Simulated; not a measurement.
Te₆Mo₃H (distorted or defective cell)

```xyz
10
Lattice="3.4334 0.0000 0.0000 -1.7167 2.9734 0.0000 0.0000 0.0000 20.7704" Properties=species:S:1:pos:R:3 pbc="T T T"
Te    0.0000    0.0000   18.9547
Te    0.0000    1.9823   12.2915
Te    0.0000    1.9823    4.8459
Te    0.0000    1.9823   15.9245
Te    0.0000    1.9823    8.4789
Te    0.0000    0.0000    1.8158
Mo    0.0000    0.0000   14.1062
Mo    0.0000    0.0000    6.6642
Mo    0.0000    1.9823    0.0000
H     2.2973    1.6567   10.4338
```

Not relaxed (largest force component 0.3 eV/Å); computed without spin polarisation; PAW files of the earlier set (soft_1).

Level of theory: DFT PBEsol+D3(BJ), scalar-relativistic, plane waves, PAW.

Core electrons are frozen (PAW), and the valence fields are smoothed inside the atomic spheres.

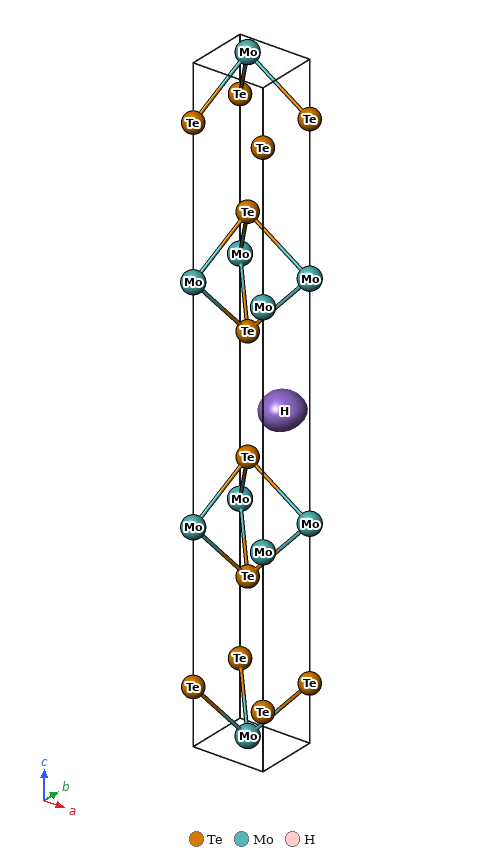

Figure 1. Isosurface of the ELF at 0.8 (purple), seen slightly off an axis. Only the valence region is drawn (cores and ρ < 0.01 e/Å³ removed). Sticks mark near contacts.

**What do the ELF domains correspond to?**

At this value the surface marks out one region around a hydrogen nucleus, counted in one cell of 10 atoms. Regions shared between cells count once. Along the contacts the grid gives the following. Te–H (2.20 Å): the ELF climbs to about 1 towards the hydrogen, as it does in any bond to H. Te–Mo (2.69 Å): the ELF is about 0.55 at the midpoint.

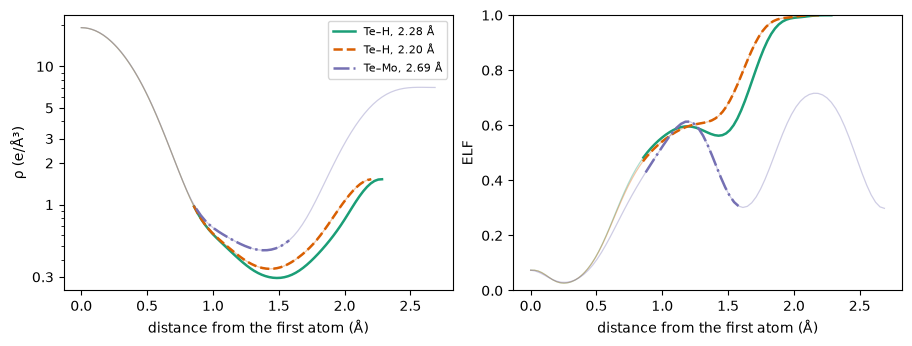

Figure 2. Valence pseudo-density and electron localisation function along straight lines between neighbouring atoms. Thin, pale parts lie inside the atomic spheres.

**What can be read from the curves?**

Te–H (2.28 Å): the density is about 0.45 e/Å³ at the midpoint; the ELF climbs to about 1 towards the hydrogen.
Te–H (2.20 Å): ρ at the midpoint is about 0.51 e/Å³; the ELF climbs to about 1 towards the hydrogen.
Te–Mo (2.69 Å): ρ at the midpoint is about 0.47 e/Å³; the ELF is about 0.55 at the midpoint.

**Does the calculation make it a metal, or give it a gap?**

It has no gap at the Fermi level at this level of theory.

Cost: the PBEsol+D3(BJ) single point behind this (10 atoms in its input) needed 19 s (wall time) on 4 threads of AMD EPYC 9R45 (Zen 5), with a peak memory of 1.3 GiB. The command was `dft run input.yaml --threads 4 --pin off --max-ram 8192MiB --backend cpu --events-out ev --progress --plain --runs-dir out`. The host was shared, so the time is rough. The program was a development build.
